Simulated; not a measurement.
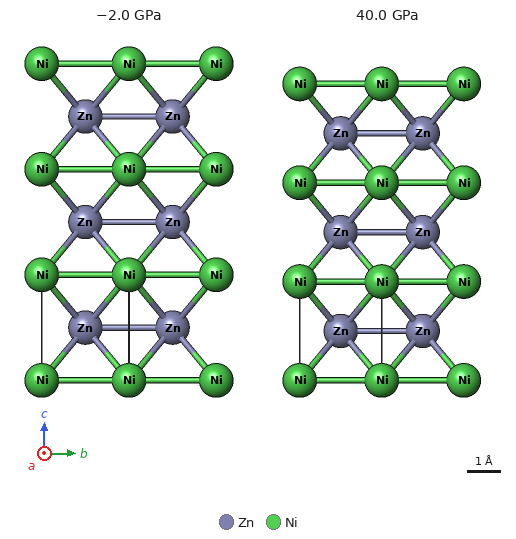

Solid ZnNi (set up in P4/mmm), relaxed (cell and atoms) at several target pressures. The picture shows the first and the last member. A ball-and-stick model of the cell of the calculation, repeated 1 × 2 × 3 with one cell outlined, seen along the a axis.

Computed with an electronic-structure code: DFT PBE, scalar-relativistic, plane waves, PAW. (plane-wave cutoff 420 eV; k-point mesh 16 × 16 × 14; occupations gaussian; smearing width 0.1 eV; no spin polarisation; cell and atoms relaxed; force threshold 0.008 eV/Å)

```csv
pressure (GPa),volume (Å³/atom),a (Å),c (Å)
−2.0,12.244,2.725,3.297
0.0,12.073,2.713,3.280
2.0,?,?,?
5.0,11.697,2.686,3.244
10.0,11.385,2.662,3.213
20.0,10.871,2.622,3.162
40.0,10.120,2.561,3.086
```

**Estimate the missing row from the others, and compare with the calculation.**

Murnaghan's form V = V₀(1 + B′P/B₀)^(−1/B′), with V₀ = 12.073 Å³ from the row at zero pressure, fits the other rows with B₀ = 149 GPa and B′ = 4.49 (largest miss 0.004 Å³). At 2.0 GPa it gives 12.073 × (1 + 4.49 × 2.0/149)^(−1/4.49) = 11.917 Å³ per atom. The calculation gives 11.916 Å³/atom (a = 2.702 Å, c = 3.264 Å). The estimate is 0.001 Å³/atom too high. From the first member to the last: Ni–Ni 2.725 → 2.561 Å, Zn–Zn 2.725 → 2.561 Å, Ni–Zn 2.536 → 2.379 Å.

The whole series:

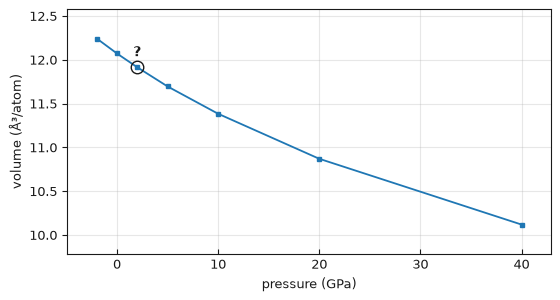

Cost: 7 of the runs behind this (inputs of 2 atoms) took 26 to 56 s of wall time each (median 34 s), on 1 to 2 threads of Arm Neoverse N1 (where recorded). For example: PBE cell relaxation, 56 s on 2 threads. Launch command of the longest: `dft run input.yaml --threads 2 --pin off --max-ram 5120MiB --backend cpu --events-out ev --progress --plain --runs-dir out`. Some hosts were shared, and the program was a development build.
